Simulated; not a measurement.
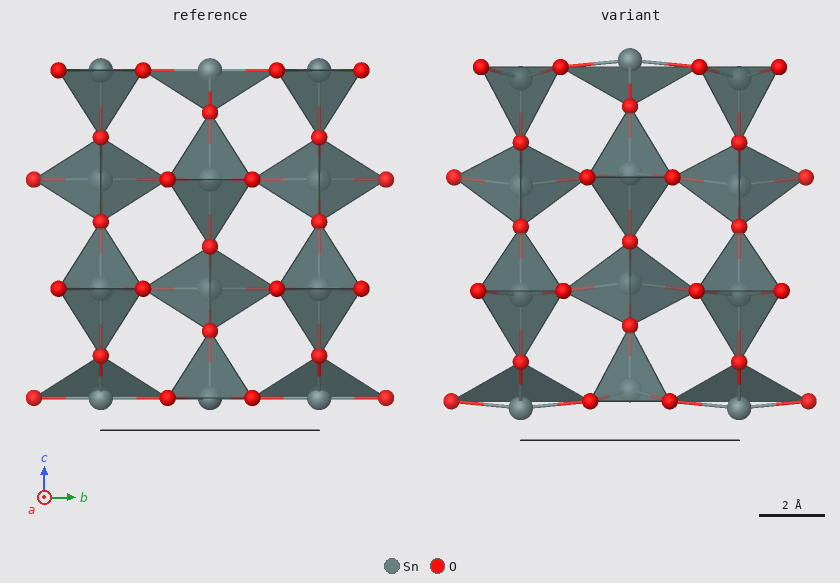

Left: a (1 1 0) slab of SnO2 as cut from the relaxed bulk. Right: the same structure after one change, at the same scale. Style: polyhedral. Shown: the 2 × 1 repeat of the cell, outlined in the plane, without the vacuum, along the a axis.

All numbers below come from an electronic-structure code, DFT PBEsol, scalar-relativistic, plane waves, PAW. Settings: plane-wave cutoff 420 eV; occupations gaussian; no spin polarisation. The k-mesh is chosen for each cell (6×6×8, 8×4×1). Smearing widths differ between the runs.

The atoms of the slab are relaxed at the bulk's in-plane cell.

What does the change do?

The slab isn't stoichiometric; relaxing it gains 0.352 J/m². The top spacing, between the Sn2O2 and O planes, goes from 1.31 to 1.18 Å (−9.6 %), the bottom one (Sn2O2 to O) from 1.31 to 1.18 Å (−9.6 %). The top plane rumples by 0.55 Å. The cell stays as it was. The largest moves relative to the structure's centre, 0.31 Å, are those of Sn atoms. Largest moves by element: Sn 0.31 Å, O 0.19 Å. Among the bonded contacts that change: O–Sn 2.069 → 1.987 to 2.153 Å.

Wall times, where recorded: PBEsol single point (2 runs, 6 to 22 atoms), 6 to 24 s each on 2 to 4 threads; PBEsol relaxation (22 atoms), 2.6 min on 2 threads. They ran on AMD EPYC 9R45 (Zen 5) or Intel Xeon Platinum 8259CL (Skylake/Cascade Lake). This isn't a like-for-like benchmark. The hosts were shared with other jobs. The program was a development build.
